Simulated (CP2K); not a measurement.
```
Ni
1.0
     2.45730    1.41872   -2.00638
     0.00000    2.83744    2.00638
     2.45730   -1.41872    2.00638
Ni
4
Direct
  0.00000 0.00000 0.00000
  0.00000 0.50000 0.50000
  0.50000 0.50000 0.00000
  0.50000 0.00000 0.50000
```

Space group Fm-3m; a cell that goes back to a database of computed crystals (as listed there, or changed since), not necessarily the ambient phase; computed pressure about 9 GPa in this cell; spin-polarised.

Level of theory: Kohn-Sham DFT of a periodic cell, PBE, GTH-PBE with UZH-TZVP basis (short-range sets on d metals) (CP2K).

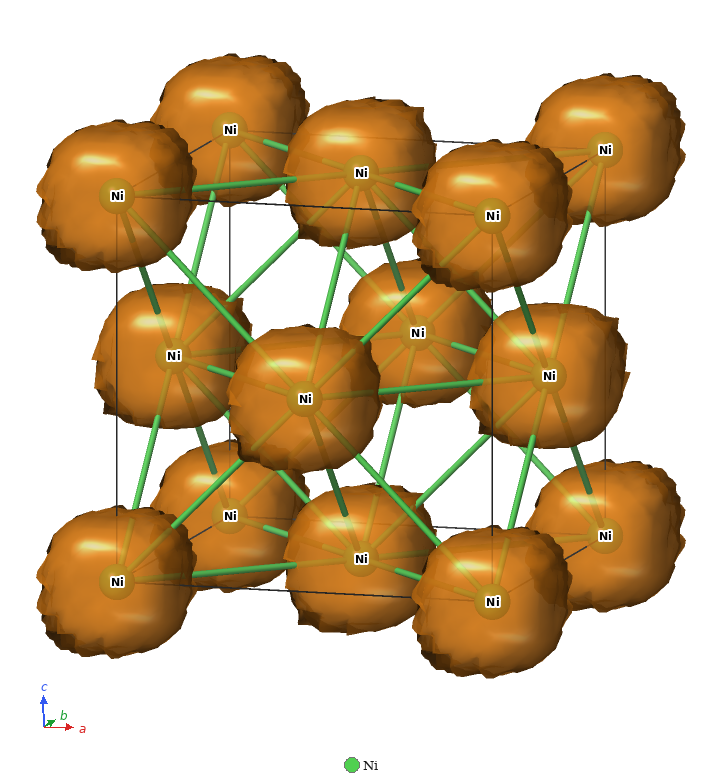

Ni. Isosurface of the spin density (up minus down) at +0.1 e/Å³ (orange), seen slightly off an axis. Sticks mark near contacts.

The density is the valence pseudo-density of a pseudopotential calculation; it isn't the true density close to the nuclei.

Describe the spin distribution.

The largest spin moments sit on Ni: +0.6 μB (×4) in one cell of 4 atoms: parallel main moments, as the calculation's own cell holds one site of this kind. The cell of the calculation (1 atoms) carries 0.6 μB of net spin moment.

The PBE single point behind this took 4.1 min on one thread of Arm Neoverse V1. Command: `OMP_NUM_THREADS=1 cp2k.psmp -i ni_scf.inp -o ni_scf.out`. The host was shared with other jobs, which can slow a run.
